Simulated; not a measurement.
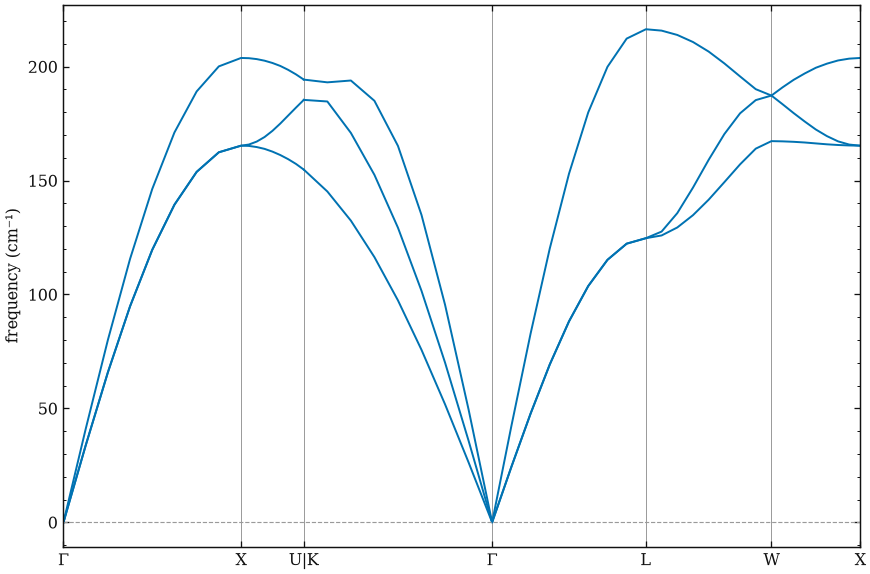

The picture above shows the phonon dispersion along Γ–X–U|K–Γ–L–W–X for Rh, space group Fm-3m (No. 225). Imaginary frequencies are drawn as negative.

The given structure:
```xyz
1
Lattice="0.0000 1.9302 1.9302 1.9302 0.0000 1.9302 1.9302 1.9302 0.0000" Properties=species:S:1:pos:R:3 pbc="T T T"
Rh    0.0000    0.0000    0.0000
```

Method: harmonic phonon frequencies at points of high symmetry, interpolated from the force constants of a q mesh with the long-range term in polar insulators, imaginary frequencies are negative; plane waves with PAW datasets, Γ-centred k mesh. Level: PBE, no spin polarisation.

wave cutoff 420 eV; k mesh 20×20×20; occupations Fermi–Dirac; smearing width 0.15 eV; volume relative to the relaxed cell 1.02; phonon method linear response; q mesh 2×2×2.

This calculation gives: highest frequency on the path 216.4 cm⁻¹ and lowest frequency at U 154.8 cm⁻¹.

Now the cell is compressed by 3.9 % in volume, to 13.82 Å³/atom. What happens?

The highest frequency on the path rises from 216.4 to 242.8 cm⁻¹ (+12 %) and the lowest frequency at U rises from 154.8 to 169.4 cm⁻¹ (+9.4 %). The shift of the highest frequency on the path amounts to a Grüneisen parameter of 2.88.

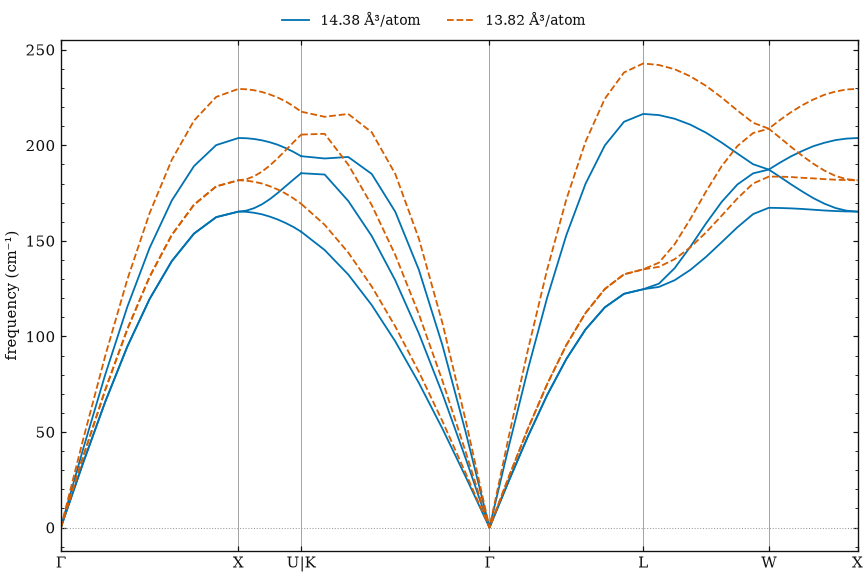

The two results together.

For both, limits of the calculation: metal sensitive to the k mesh.

Cost: of two timed runs behind this (PBE phonon), the shorter needed 43 s of wall time and the longer 52 s, on one thread of Intel Xeon 6975P-C (Granite Rapids). Launch command: `dft run input.yaml --threads 1 --pin off --max-ram 3072MiB --backend cpu --events-out ev --progress --plain --runs-dir out`. The hosts were shared with other jobs. The program was a development build.
